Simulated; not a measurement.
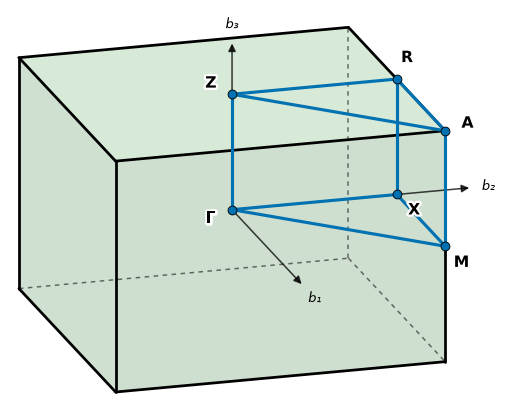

For AlGaP₂, the geometry relaxed with DFT PBE, scalar-relativistic, plane waves, PAW: the figure shows the first Brillouin zone with its special points and a band path. The drawing is computed from the coordinates (standard cell, symmetry found to 0.002 Å).

Labels and path follow the convention of Hinuma et al. (2017), as computed by seekpath; the arrows show the directions of the reciprocal primitive vectors b₁, b₂, b₃.

Which Bravais lattice has this zone?

A primitive tetragonal lattice (tP; extended symbol tP1). The zone is a parallelepiped in its combinatorial type: 6 faces (6 with 4 edges), 12 edges, 8 vertices.

Write the standard path through the labelled points.

Γ–X–M–Γ–Z–R–A–Z | X–R | M–A

A run of the PBE cell relaxation behind this (4 atoms in its input) took 13 s (wall time) on one thread of AMD EPYC 9R45 (Zen 5), with a peak memory of 0.48 GiB. The host was shared with other jobs. The program was a development build.
